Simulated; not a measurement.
## The bulk modulus of BAs, sorted by core time

**What was measured.** The bulk modulus of BAs (F-43m) is reported as 148 GPa (arxiv:1911.11281, doi:10.1063/1.5116025). The runs below try to reproduce it.

Symmetry: F-43m, No. 216, cubic system. The conventional cell has a = 4.777 Å, b = 4.777 Å, c = 4.777 Å, α = 90.00°, β = 90.00°, γ = 90.00°. Around As (site symmetry -43m) lie 4 B at 2.07 Å. Around B (site symmetry -43m) lie 4 As at 2.07 Å.

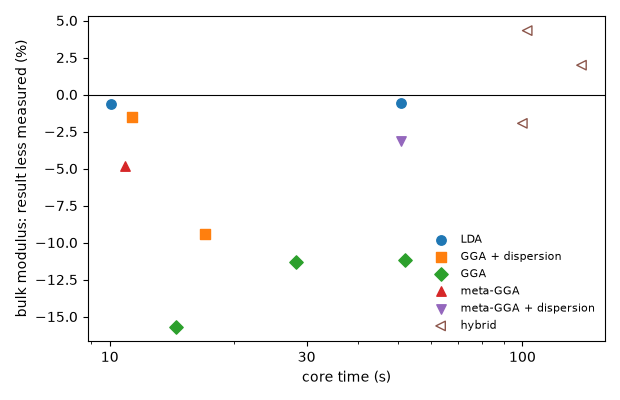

Miss against cost for the timed runs; open symbols mark coarse meshes.

```tsv
rung	level	program and potentials	cutoff (eV)	k mesh	smearing	spin	core time	chip	bulk modulus (GPa)	miss	notes
LDA	LDA	unnamed code, built-in PAW	420	10 × 10 × 10	fermi-dirac 0.05	off	10 s	AMD EPYC 7B13 Zen 3	147.1	-0.6 %	potentials made for PBE, which the program adapts in part
meta-GGA	r2SCAN	unnamed code, built-in PAW	500	10 × 10 × 10	fermi-dirac 0.05	off	11 s	AMD EPYC 9R45 Zen 5	140.8	-4.9 %	potentials made for PBE, which the program adapts in part
GGA + dispersion	RPBE+D4	unnamed code, built-in PAW	420	10 × 10 × 10	fermi-dirac 0.05	off	11 s	AMD EPYC 7B13 Zen 3	145.8	-1.5 %	potentials made for PBE, which the program adapts in part
GGA	RPBE	unnamed code, built-in PAW	420	10 × 10 × 10	fermi-dirac 0.05	off	14 s	AMD EPYC 7R43 Zen 3	124.8	-15.7 %	potentials made for PBE, which the program adapts in part
GGA + dispersion	BLYP+D4	unnamed code, built-in PAW	420	10 × 10 × 10	fermi-dirac 0.05	off	17 s	AMD EPYC 7R43 Zen 3	134.1	-9.4 %	potentials made for PBE, which the program adapts in part
GGA	PBE	unnamed code, PseudoDojo standard	1143	10 × 10 × 10	fermi-dirac 0.05	off	28 s	AMD EPYC 7B13 Zen 3	131.3	-11.3 %	-
meta-GGA + dispersion	r2SCAN+rVV10	unnamed code, built-in PAW	500	10 × 10 × 10	fermi-dirac 0.05	off	51 s	AMD EPYC 7R43 Zen 3	143.4	-3.1 %	potentials made for PBE, which the program adapts in part
LDA	LDA	unnamed code, JTH PAW LDA	1350	10 × 10 × 10	fermi-dirac 0.05	off	51 s	AMD EPYC 7R43 Zen 3	147.1	-0.6 %	-
GGA	PBE	unnamed code, built-in PAW	420	10 × 10 × 10	fermi-dirac 0.05	SOC, no magnetisation	52 s	AMD EPYC 7R43 Zen 3	131.4	-11.2 %	-
hybrid	r2SCANh	unnamed code, built-in PAW	500	5 × 5 × 5	fermi-dirac 0.05	off	100 s	Arm Neoverse V2	145.1	-2.0 %	coarse mesh; potentials made for PBE, which the program adapts in part
hybrid	HISS	unnamed code, built-in PAW	420	5 × 5 × 5	fermi-dirac 0.05	off	1.7 min	Arm Neoverse V2	154.4	+4.3 %	coarse mesh; potentials made for PBE, which the program adapts in part
hybrid	r2SCAN0	unnamed code, built-in PAW	500	5 × 5 × 5	fermi-dirac 0.05	off	2.3 min	Arm Neoverse V1	150.9	+2.0 %	coarse mesh; potentials made for PBE, which the program adapts in part
```

Times are single runs on shared hosts and different chips, so they are rough; meshes, cutoffs and the tasks' sizes weigh on the time. Task: equation of state. Smearing widths are in eV. The cell comes from a database and isn't always the measured one. Meshes differ between rows, which moves values too. Meshes are those of the run's cell of 2 atoms unless a note names another. Misses use the values as printed. Runs on faulty files, with rough fits or with known faults for this quantity aren't shown.

By rung: LDA 147.1; GGA + dispersion 134.1 to 145.8; GGA 124.8 to 131.4; meta-GGA 140.8; meta-GGA + dispersion 143.4; hybrid on coarse meshes 145.1 to 154.4 (GPa). Measured: 148 GPa (arxiv:1911.11281, doi:10.1063/1.5116025). Closest, coarse meshes and atomic bases left aside, is LDA with the program, JTH PAW LDA (-0.6 %), and PBE misses by -11.3 % on plain settings. The runs are for a static lattice, while measurements hold temperature and zero-point motion.
